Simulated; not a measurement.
# RuSi: single-point calculation

System: RuSi (2 atoms in the cell).
Method: DFT PBE, scalar-relativistic, plane waves, PAW, no spin polarisation.

The structure derives from a Materials Project entry.

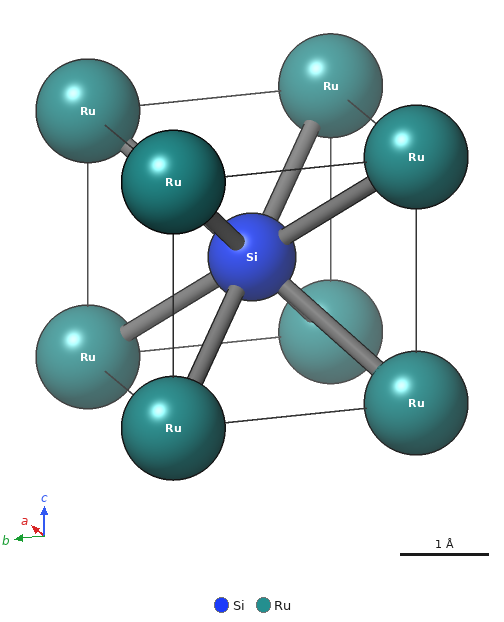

The structure (ball-and-stick view of the cell of the calculation, seen at an oblique angle).

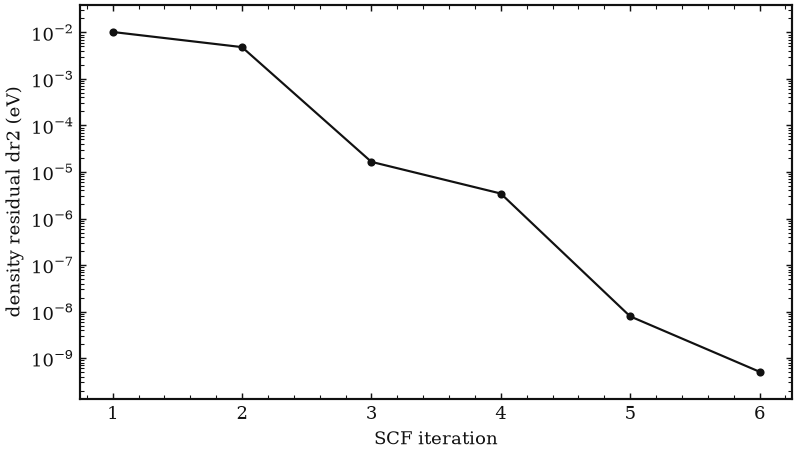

Convergence of the self-consistent field: density residual dr2 against the SCF iteration. The residual falls at every step.

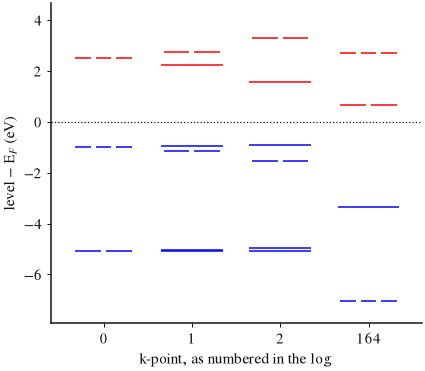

Kohn–Sham levels near the Fermi level (dotted) at the few k-points that the log prints; levels within 0.02 eV of each other stand side by side. The system is metallic on the full mesh.

The input and output of the run follow.

**Input**
```yaml
crystal:
  lattice:
    - [2.9359697289, 0.0, 0.0]
    - [0.0, 2.9359697289, 0.0]
    - [0.0, 0.0, 2.9359697289]
  atoms:
    - { symbol: Si, position: [0.5, 0.5, 0.5] }
    - { symbol: Ru, position: [0.0, 0.0, 0.0] }
basis:
  ecutwfc: 420
kpoints:
  mp_grid: { grid: [16, 16, 16] }
hamiltonian:
  xc: pbe
scf:
  occupations: { method: gaussian, width: 0.15 }
output:
  forces: true
  stress: true
  eigenvalues: true
```

Launch command:
```bash
dft run input.yaml --threads 1 --pin off --max-ram 2048MiB --backend cpu --events-out ev --progress --plain --runs-dir out
```

**What the program printed**
```
Engine: dft, aarch64-unknown-linux-gnu
Pseudopotentials: kind: paw
Pseudopotential: Si, paw, valence charge 4, recommended cutoff 420 eV (normal), Si.paw
Pseudopotential: Ru, paw, valence charge 16, recommended cutoff 420 eV (normal), Ru.paw
Functional definition: PBE
  parameter kappa = 0.804
  parameter beta = 0.06672455060314922
  exchange = pbe_x(kappa = kappa, mu = beta*pi^2/3)
  correlation = pbe_c(beta = beta)
Crystal: 2 atoms, lattice volume = 25.308 Å³
Basis set: ecut = 420 eV, 485 PW (Γ), exchange–correlation on 40×40×40 points (8 copies of the dense FFT grid, shifted against one another)
Bands: 14, of which v1, the nominal top of the filled ones, is band 10 counted from 1 (9 counted from 0)
Symmetry: 48 space group operations
Space group: Pm-3m (ITA 221), of the structure as read, at distance tolerance 2.9e-5 Å
k-points: 165 of 4096
Non-local potential: Si, projectors of the file, l = 0: 2, l = 1: 2, l = 2: 2
Non-local potential: Ru, projectors of the file, l = 0: 3, l = 1: 2, l = 2: 2, l = 3: 1
PAW form: soft (Blöchl's): semilocal exchange-correlation on the pseudo side does not see the compensation charge
PAW one-centre angular grid: Si, 110 points (default); XC on 64 Gauss nodes
PAW one-centre angular grid: Ru, 590 points (default); XC on 64 Gauss nodes
Initial density: superposition of atomic densities (neutral atoms: chi_scale 0, normalization atom), corrected by the library's trained network
Initial wavefunctions: pseudopotential atomic-orbital guess
Functional: x = pbe(κ = 0.804, μ = 0.2195149727645171), c = pbe(β = 0.06672455060314922)
SCF iter   1: F=—  HF=-6515.754521 eV  |F-HF|=—  |Δ(HF+E_count)|=         —  Δρ=5.90e-3  dr2=1.02e-2  ethr=1.77e-3  ⟨swp⟩=5.0  Hψ=12343  notcnv=0
preconditioner: auto → none  [metal: Δε(μ)=0.063 eV  Ē_g=8.840 eV  σ=0.150 eV  W_gap=0.23  n_scr=6 (ndim 8)  ℏωp=25.6 eV  f_vac=0.000  D(μ)=0.37/eV (n_scr^D=0)  sad-step TF]
SCF iter   2: F=—  HF=-6515.752829 eV  |F-HF|=—  |Δ(HF+E_count)|=   1.69e-3  Δρ=3.79e-3  dr2=4.82e-3  ethr=5.09e-5  ⟨swp⟩=1.8  Hψ=3759  notcnv=0
SCF iter   3: F=—  HF=-6515.751838 eV  |F-HF|=—  |Δ(HF+E_count)|=   9.90e-4  Δρ=4.66e-4  dr2=1.65e-5  ethr=2.41e-5  ⟨swp⟩=2.1  Hψ=3170  notcnv=0
SCF iter   4: F=—  HF=-6515.751857 eV  |F-HF|=—  |Δ(HF+E_count)|=   1.88e-5  Δρ=1.33e-4  dr2=3.44e-6  ethr=8.27e-8  ⟨swp⟩=2.0  Hψ=3785  notcnv=0
iter 5 did not close the SCF: its close was put off for the readings that it lacked (scf_convergence_deferred on its scf_iter line)
SCF iter   5: F=-6515.751857 eV  HF=-6515.751857 eV  |F-HF|=2.08e-9  |Δ(HF+E_count)|=   6.77e-7  Δρ=1.09e-5  dr2=7.89e-9  ethr=1.72e-8  ⟨swp⟩=2.9  Hψ=3798  notcnv=0
SCF iter   6: F=-6515.751857 eV  HF=-6515.751857 eV  |F-HF|=1.61e-10  |Δ(HF+E_count)|=  9.65e-10  Δρ=2.73e-6  dr2=5.09e-10  ethr=3.95e-11  ⟨swp⟩=1.6  Hψ=7045  notcnv=0
SCF 1 converged in 6 iterations: F = -6515.751857 eV  dr2 = 5.09e-10
  greatest PAW one-centre occupation: 0.998 electrons in one spin orbital (limit 2), on the Ru atom at site 1 (counted from 0), in its partial waves of l = 0
SCF converged after 6 iterations
Free energy (F): -6515.751857 eV
Harris-Foulkes:  -6515.751857 eV  (|F-HF|=1.61e-10)
Internal energy: -6515.747692 eV  (E = F + TS)
E sigma→0 (E₀):  -6515.749774 eV
Entropy (-TS):   -0.004165 eV (-2.082 meV/atom)
Fermi energy:    19.254704 eV
--- Per-component energies (eV) ---
  E_band       = -74.358397
  E_kinetic    = 562.080656
  E_local      = -1668.550203  (includes V_loc(G=0)·N_el)
  E_nonlocal   = 368.222103
  E_hartree    = 589.385778
  E_xc         = -248.649158
  E_vxc        = -289.967970  (∫ρ·V_xc dr)
  E_paw        = -3973.980017  (= ΣΔE_a)
  E_vpaw       = -224.914646  (= ΣTr[D̂ρ^β])
  E_aug_tail   = -0.000213  (compensation charges beyond the density's cutoff)
  E_ewald      = -2144.256637
  E_smearing   = -0.004165  (= −TS)
  E_closure    = 0.000000  (closes the sum)
  Σ components = -6515.751857   (vs F -6515.751857, Δ=0.00e0)
--- Forces (eV/Å), atoms counted from 1 ---
  atom   1  Si    -0.00000000     0.00000000     0.00000000
  atom   2  Ru     0.00000000     0.00000000     0.00000000
  max |Σ_I F_I| component: 1.40e-31 eV/Å
--- Stress (GPa, compression-positive) ---
        0.159612      -0.000000       0.000000
        0.000000       0.159612       0.000000
        0.000000       0.000000       0.159612
  P = ⅓ Tr σ = 0.1596 GPa (1.596 kbar)
--- Band table (eV; the first three rows and the last of 165) ---
  k-point 0: bands = ["-53.7176", "-23.6546", "-23.6546", "-23.6546", "6.1316", "14.1745", "14.1745", "18.2795", "18.2795", "18.2795", "21.7651", "21.7651", "21.7651", "28.4911"]
  k-point 1: bands = ["-53.7168", "-23.6647", "-23.6537", "-23.6537", "6.2066", "14.1809", "14.2053", "18.1162", "18.1162", "18.2913", "21.4774", "21.9829", "21.9829", "28.3045"]
  k-point 2: bands = ["-53.7146", "-23.6934", "-23.6512", "-23.6512", "6.4290", "14.1694", "14.2949", "17.7246", "17.7246", "18.3250", "20.8273", "22.5395", "22.5395", "27.8037"]
  k-point 164: bands = ["-53.6575", "-23.8490", "-23.8490", "-23.8490", "12.2125", "12.2125", "12.2125", "15.8944", "19.9205", "19.9205", "21.9606", "21.9606", "21.9606", "25.4500"]
```

**Results in brief**

```csv
quantity,value
outcome,converged
space group (tolerance 0.01 Å),Pm-3m (221)
electrons treated,20
free energy,−6515.7519 eV
Fermi energy,19.255 eV
gap on the k-point mesh,none (metallic)
pressure,0.16 GPa
largest force (length of the vector),under 0.001 eV/Å
hardware,"1 thread of Arm Neoverse V1, 24 GiB of memory available, shared host"
wall time,3.4 s
peak memory,0.32 GiB
```
